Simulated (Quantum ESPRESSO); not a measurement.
# Band-structure run of CaS

System: CaS (Fm-3m, 2 atoms in the cell).
Method: Kohn-Sham DFT of a periodic cell, r2SCAN, SG15 PBE 1.2, no spin polarisation (Quantum ESPRESSO 7.5).

The structure derives from an entry of the Crystallography Open Database.

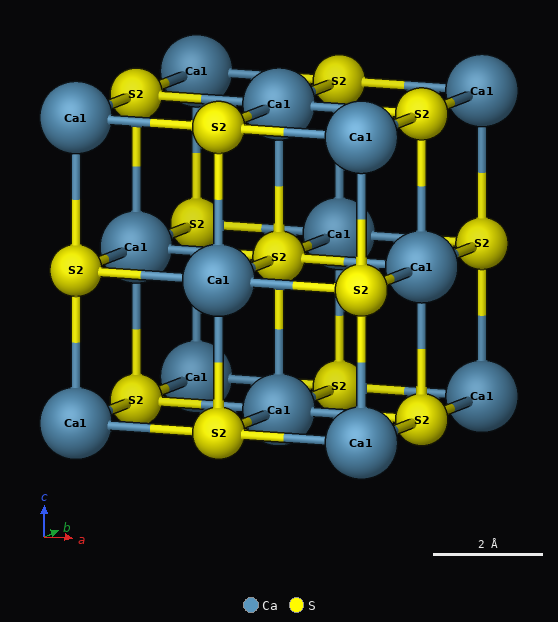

The input geometry (ball-and-stick view of the cell 4 times as large as that of the calculation, set on its symmetry axes, seen slightly off an axis; atoms are numbered from 1 in the order of the input). An atom can appear more than once, as a periodic image. Near neighbours in the periodic cell (some may lie outside the picture): Ca has 6 S at 2.84 Å; S has 6 Ca at 2.84 Å.

Input file
```
&CONTROL
  calculation = 'scf'
  prefix = 'pwscf'
  outdir = './tmp'
  pseudo_dir = './pseudo'
  tprnfor = .true.
  tstress = .true.
  disk_io = 'low'
/
&SYSTEM
  ibrav = 0
  nat = 2
  ntyp = 2
  ecutwfc = 68
  nbnd = 14
  input_dft = 'r2scan'
  occupations = 'smearing'
  smearing = 'fd'
  degauss = 0.00367493
  nosym = .true.
/
&ELECTRONS
  conv_thr = 1d-08
  electron_maxstep = 120
  mixing_beta = 0.5
/
ATOMIC_SPECIES
Ca    40.0780 Ca_ONCV_PBE-1.2.upf
S     32.0600 S_ONCV_PBE-1.2.upf
CELL_PARAMETERS angstrom
   0.0000000000    2.8430000000    2.8430000000
   2.8430000000    0.0000000000    2.8430000000
   2.8430000000    2.8430000000    0.0000000000
ATOMIC_POSITIONS crystal
Ca     0.0000000000    0.0000000000    0.0000000000
S      0.5000000000    0.5000000000    0.5000000000
K_POINTS automatic
6 6 6 0 0 0
```

File bands.in
```
&CONTROL
  calculation = 'bands'
  prefix = 'pwscf'
  outdir = './tmp'
  pseudo_dir = './pseudo'
  disk_io = 'low'
  verbosity = 'high'
/
&SYSTEM
  ibrav = 0
  nat = 2
  ntyp = 2
  ecutwfc = 68
  nbnd = 14
  input_dft = 'r2scan'
  occupations = 'smearing'
  smearing = 'fd'
  degauss = 0.00367493
  nosym = .true.
/
&ELECTRONS
  conv_thr = 1d-08
  electron_maxstep = 120
  mixing_beta = 0.5
  diago_full_acc = .true.
  startingwfc = 'random'
/
ATOMIC_SPECIES
Ca    40.0780 Ca_ONCV_PBE-1.2.upf
S     32.0600 S_ONCV_PBE-1.2.upf
CELL_PARAMETERS angstrom
   0.0000000000    2.8430000000    2.8430000000
   2.8430000000    0.0000000000    2.8430000000
   2.8430000000    2.8430000000    0.0000000000
ATOMIC_POSITIONS crystal
Ca     0.0000000000    0.0000000000    0.0000000000
S      0.5000000000    0.5000000000    0.5000000000
K_POINTS crystal
60
 0.0000000000  0.0000000000  0.0000000000 1
 0.0625000000  0.0000000000  0.0625000000 1
 0.1250000000  0.0000000000  0.1250000000 1
 0.1875000000  0.0000000000  0.1875000000 1
 0.2500000000  0.0000000000  0.2500000000 1
 0.3125000000  0.0000000000  0.3125000000 1
 0.3750000000  0.0000000000  0.3750000000 1
 0.4375000000  0.0000000000  0.4375000000 1
 0.5000000000  0.0000000000  0.5000000000 1
 0.5000000000  0.0625000000  0.5625000000 1
 0.5000000000  0.1250000000  0.6250000000 1
 0.5000000000  0.1875000000  0.6875000000 1
 0.5000000000  0.2500000000  0.7500000000 1
 0.4375000000  0.3125000000  0.7500000000 1
 0.3750000000  0.3750000000  0.7500000000 1
 0.3375000000  0.3375000000  0.6750000000 1
 0.3000000000  0.3000000000  0.6000000000 1
 0.2625000000  0.2625000000  0.5250000000 1
 0.2250000000  0.2250000000  0.4500000000 1
 0.1875000000  0.1875000000  0.3750000000 1
 0.1500000000  0.1500000000  0.3000000000 1
 0.1125000000  0.1125000000  0.2250000000 1
 0.0750000000  0.0750000000  0.1500000000 1
 0.0375000000  0.0375000000  0.0750000000 1
 0.0000000000  0.0000000000  0.0000000000 1
 0.0625000000  0.0625000000  0.0625000000 1
 0.1250000000  0.1250000000  0.1250000000 1
 0.1875000000  0.1875000000  0.1875000000 1
 0.2500000000  0.2500000000  0.2500000000 1
 0.3125000000  0.3125000000  0.3125000000 1
 0.3750000000  0.3750000000  0.3750000000 1
 0.4375000000  0.4375000000  0.4375000000 1
 0.5000000000  0.5000000000  0.5000000000 1
 0.5250000000  0.4500000000  0.5250000000 1
 0.5500000000  0.4000000000  0.5500000000 1
 0.5750000000  0.3500000000  0.5750000000 1
 0.6000000000  0.3000000000  0.6000000000 1
 0.6250000000  0.2500000000  0.6250000000 1
 0.5833333333  0.2500000000  0.6666666667 1
 0.5416666667  0.2500000000  0.7083333333 1
 0.5000000000  0.2500000000  0.7500000000 1
 0.5000000000  0.2857142857  0.7142857143 1
 0.5000000000  0.3214285714  0.6785714286 1
 0.5000000000  0.3571428571  0.6428571429 1
 0.5000000000  0.3928571429  0.6071428571 1
 0.5000000000  0.4285714286  0.5714285714 1
 0.5000000000  0.4642857143  0.5357142857 1
 0.5000000000  0.5000000000  0.5000000000 1
 0.4821428571  0.4821428571  0.5357142857 1
 0.4642857143  0.4642857143  0.5714285714 1
 0.4464285714  0.4464285714  0.6071428571 1
 0.4285714286  0.4285714286  0.6428571429 1
 0.4107142857  0.4107142857  0.6785714286 1
 0.3928571429  0.3928571429  0.7142857143 1
 0.3750000000  0.3750000000  0.7500000000 1
 0.6250000000  0.2500000000  0.6250000000 1
 0.5937500000  0.1875000000  0.5937500000 1
 0.5625000000  0.1250000000  0.5625000000 1
 0.5312500000  0.0625000000  0.5312500000 1
 0.5000000000  0.0000000000  0.5000000000 1
```

Hardware: 2 threads of Intel Xeon @ 2.50GHz (Skylake/Cascade Lake), 128 GiB of memory available, shared host.

Launch command:
```bash
OMP_NUM_THREADS=1 mpirun -n 2 pw.x -nk 2 -in pw.in > pw.out
OMP_NUM_THREADS=1 mpirun -n 2 pw.x -nk 2 -in bands.in > bands.out
```

What the program printed
```
This program is part of the open-source Quantum ESPRESSO suite
     for quantum simulation of materials; please cite
         "P. Giannozzi et al., J. Phys.:Condens. Matter 21 395502 (2009);
         "P. Giannozzi et al., J. Phys.:Condens. Matter 29 465901 (2017);
         "P. Giannozzi et al., J. Chem. Phys. 152 154105 (2020);
          URL
     in publications or presentations arising from this work. More details at

     IMPORTANT: XC functional enforced from input :
     Exchange-correlation= R2SCAN
                           (   0   0   0   0   0 497 498)
     Any further DFT definition will be discarded
     Please, verify this is what you really want

     K-points division:     npool     =       2
     Subspace diagonalization in iterative solution of the eigenvalue problem:
     a serial algorithm will be used

     G-vector sticks info
     --------------------
     sticks:   dense  smooth     PW     G-vecs:    dense   smooth      PW
     Sum        1069    1069    313                23505    23505    3839

     Using Slab Decomposition

     bravais-lattice index     =            0
     lattice parameter (alat)  =       7.5979  a.u.
     unit-cell volume          =     310.1396 (a.u.)^3
     number of atoms/cell      =            2
     number of atomic types    =            2
     number of electrons       =        16.00
     number of Kohn-Sham states=           14
     kinetic-energy cutoff     =      68.0000  Ry
     charge density cutoff     =     272.0000  Ry
     scf convergence threshold =      1.0E-08
     mixing beta               =       0.5000
     number of iterations used =            8  plain     mixing
     Exchange-correlation= R2SCAN
                           (   0   0   0   0   0 497 498)

     celldm(1)=   7.597850  celldm(2)=   0.000000  celldm(3)=   0.000000
     celldm(4)=   0.000000  celldm(5)=   0.000000  celldm(6)=   0.000000

     crystal axes: (cart. coord. in units of alat)
               a(1) = (   0.000000   0.707107   0.707107 )
               a(2) = (   0.707107   0.000000   0.707107 )
               a(3) = (   0.707107   0.707107   0.000000 )

     reciprocal axes: (cart. coord. in units 2 pi/alat)
               b(1) = ( -0.707107  0.707107  0.707107 )
               b(2) = (  0.707107 -0.707107  0.707107 )
               b(3) = (  0.707107  0.707107 -0.707107 )

     PseudoPot. # 1 for Ca read from file:
     Ca_ONCV_PBE-1.2.upf
     Pseudo is Norm-conserving, Zval = 10.0
     Generated using ONCVPSP code by D. R. Hamann
     Using radial grid of  602 points,  6 beta functions with:
                l(1) =   0
                l(2) =   0
                l(3) =   1
                l(4) =   1
                l(5) =   2
                l(6) =   2

     PseudoPot. # 2 for S  read from file:
     S_ONCV_PBE-1.2.upf
     Pseudo is Norm-conserving, Zval =  6.0
     Generated using ONCVPSP code by D. R. Hamann
     Using radial grid of  602 points,  4 beta functions with:
                l(1) =   0
                l(2) =   0
                l(3) =   1
                l(4) =   1

     atomic species   valence    mass     pseudopotential
     Ca               10.00    40.07800     Ca( 1.00)
     S                 6.00    32.06000     S ( 1.00)

     No symmetry found

   Cartesian axes

     site n.     atom                  positions (alat units)
         1        Ca     tau(   1) = (   0.0000000   0.0000000   0.0000000  )
         2        S      tau(   2) = (   0.7071068   0.7071068   0.7071068  )

     number of k points=   112  Fermi-Dirac smearing, width (Ry)=  0.0037

     Number of k-points >= 100: set verbosity='high' to print them.

     Dense  grid:    23505 G-vectors     FFT dimensions: (  40,  40,  40)

     WARNING: libxc functional with ID  497 depends
      on external parameters: check the user_guide of
      QE if you need to modify them or to check their
      default values.

     WARNING: libxc functional with ID  498 depends
      on external parameters: check the user_guide of
      QE if you need to modify them or to check their
      default values.

     Initial potential from superposition of free atoms

     starting charge      15.7857, renormalised to      16.0000
     Starting wfcs are random

     Self-consistent Calculation

     iteration #  1     ecut=    68.00 Ry     beta= 0.50
     Davidson diagonalization with overlap
     ethr =  1.00E-02,  avg # of iterations = 10.1

     total energy              =     -94.58461285 Ry
     estimated scf accuracy    <       4.34579405 Ry

     iteration #  2     ecut=    68.00 Ry     beta= 0.50
     Davidson diagonalization with overlap
     ethr =  1.00E-02,  avg # of iterations =  1.0

     total energy              =     -94.62282331 Ry
     estimated scf accuracy    <       1.08199695 Ry

     iteration #  3     ecut=    68.00 Ry     beta= 0.50
     Davidson diagonalization with overlap
     ethr =  6.76E-03,  avg # of iterations =  1.0

     total energy              =     -94.62707208 Ry
     estimated scf accuracy    <       0.00328430 Ry

     iteration #  4     ecut=    68.00 Ry     beta= 0.50
     Davidson diagonalization with overlap
     ethr =  2.05E-05,  avg # of iterations =  7.6

     total energy              =     -94.62796946 Ry
     estimated scf accuracy    <       0.00034901 Ry

     iteration #  5     ecut=    68.00 Ry     beta= 0.50
     Davidson diagonalization with overlap
     ethr =  2.18E-06,  avg # of iterations =  3.3

     total energy              =     -94.62800602 Ry
     estimated scf accuracy    <       0.00004257 Ry

     iteration #  6     ecut=    68.00 Ry     beta= 0.50
     Davidson diagonalization with overlap
     ethr =  2.66E-07,  avg # of iterations =  2.0

     total energy              =     -94.62801120 Ry
     estimated scf accuracy    <       0.00000334 Ry

     iteration #  7     ecut=    68.00 Ry     beta= 0.50
     Davidson diagonalization with overlap
     ethr =  2.09E-08,  avg # of iterations =  1.6

     total energy              =     -94.62801138 Ry
     estimated scf accuracy    <       0.00000025 Ry

     iteration #  8     ecut=    68.00 Ry     beta= 0.50
     Davidson diagonalization with overlap
     ethr =  1.58E-09,  avg # of iterations =  2.4

     total energy              =     -94.62801141 Ry
     estimated scf accuracy    <       0.00000002 Ry

     iteration #  9     ecut=    68.00 Ry     beta= 0.50
     Davidson diagonalization with overlap
     ethr =  1.38E-10,  avg # of iterations =  2.3

     End of self-consistent calculation

     Number of k-points >= 100: set verbosity='high' to print the bands.

     the Fermi energy is     6.9473 ev

!    total energy              =     -94.62801142 Ry
     estimated scf accuracy    <          1.9E-09 Ry
     smearing contrib. (-TS)   =      -0.00000000 Ry
     internal energy E=F+TS    =     -94.62801142 Ry

     The total energy is F=E-TS. E is the sum of the following terms:
     one-electron contribution =     -28.40810385 Ry
     hartree contribution      =      18.99032939 Ry
     xc contribution           =     -15.00917603 Ry
     ewald contribution        =     -70.20106092 Ry

     convergence has been achieved in   9 iterations

     Forces acting on atoms (cartesian axes, Ry/au):

     atom    1 type  1   force =    -0.00000013    0.00000018   -0.00000006
     atom    2 type  2   force =     0.00000013   -0.00000018    0.00000006

     Total force =     0.000000     Total SCF correction =     0.000003
     SCF correction compared to forces is large: reduce conv_thr to get better values

     Computing stress (Cartesian axis) and pressure

          total   stress  (Ry/bohr**3)                   (kbar)     P=        2.83
   0.00001925  -0.00000000  -0.00000000            2.83       -0.00       -0.00
  -0.00000000   0.00001924  -0.00000000           -0.00        2.83       -0.00
  -0.00000000  -0.00000000   0.00001924           -0.00       -0.00        2.83

=------------------------------------------------------------------------------=
   JOB DONE.
=------------------------------------------------------------------------------=
```

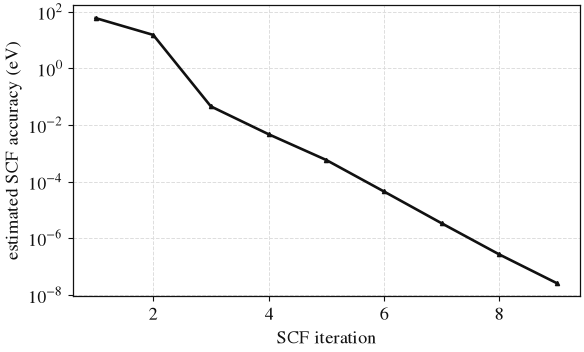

Convergence of the self-consistent field: estimated SCF accuracy against the iteration. The field takes 9 iterations in all.

Summary

| quantity | value |
| --- | --- |
| outcome | converged |
| space group (tolerance 0.01 Å) | Fm-3m (225) |
| electrons treated | 16 |
| free energy | −1287.4797 eV |
| Fermi energy | 6.947 eV |
| gap on the k-point mesh | 2.86 eV |
| gap on the band path | 2.86 eV |
| pressure | 0.28 GPa |
| largest force (length of the vector) | under 0.001 eV/Å |
| wall time | 3.5 min (CPU time 6.9 min) |
| peak memory | 0.22 GiB |

Remarks

Further notes kept with the run: potentials made for another functional. Notes on the run: SCF correction compared to forces is large. Points of doubt noted for this run: potentials made for another functional.
